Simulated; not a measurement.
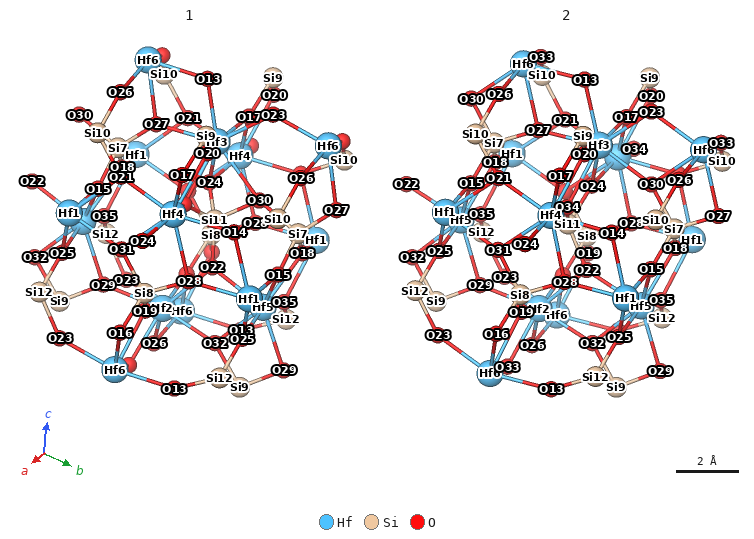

Two geometries of a defect cell of composition Hf6Si6O23 (cell charge +2), drawn at one scale. One is the start of a relaxation, the other its converged end. Style: ball-and-stick. Shown: the atoms within 5.8 Å of the atom that moves most (axes of the cell of the calculation (origin shifted)), slightly off an axis.

These are results of an electronic-structure code, DFT PBEsol, scalar-relativistic, plane waves, PAW, not measurements. Set-up: plane-wave cutoff 420 eV; k-point mesh 2 × 2 × 2; occupations gaussian; smearing width 0.02 eV; collinear spin; atoms relaxed in a fixed cell; force threshold 0.03 eV/Å; at most 40 steps.

**Which one is relaxed?**

Structure 1 is the relaxed one. The largest move is that of Si11, 0.84 Å roughly along [0 3 1]. By element the largest moves are Si 0.84 Å, O 0.79 Å, Hf 0.21 Å. The cell stays as it was. Among the contacts that change: Si11–O30 3.298 → 1.739 Å, Hf6–O30 2.254 → 3.170 Å, Si7–Si11 3.650 → 2.868 Å, Hf3–Si11 2.990 → 2.668 Å. New near contacts form, among them: Si11–O30 (3.30 → 1.74 Å). Near contacts open, among them: Hf6–O30 (2.25 → 3.17 Å). Bond angles that change, for instance: Hf2–O22–Si11 109.4° → 135.4°, Hf5–O22–Si11 141.6° → 121.3°, Hf6–O27–Si7 98.4° → 118.3°. The energy falls by 1.982 eV per cell of the calculation in 11 geometry steps. Largest force component: 3.1 eV/Å at the start, 0.02 eV/Å at the end. The program noted that the starting moments weren't kept.

Limits of the set-up: the periodic images lie only 6.6 Å apart, so the values are limited by the cell's size; the cell is charged, on a uniform background, and energies carry no finite-size correction.

The PBEsol relaxation behind this (35 atoms in its input) took 5.3 min of wall time on 8 threads of Arm Neoverse N1, with a peak memory of 3 GiB. Command: `dft run input.yaml --threads 8 --pin off --max-ram 16384MiB --backend cpu --events-out ev --progress --plain --runs-dir out`. The host was shared, and the program was a development build.
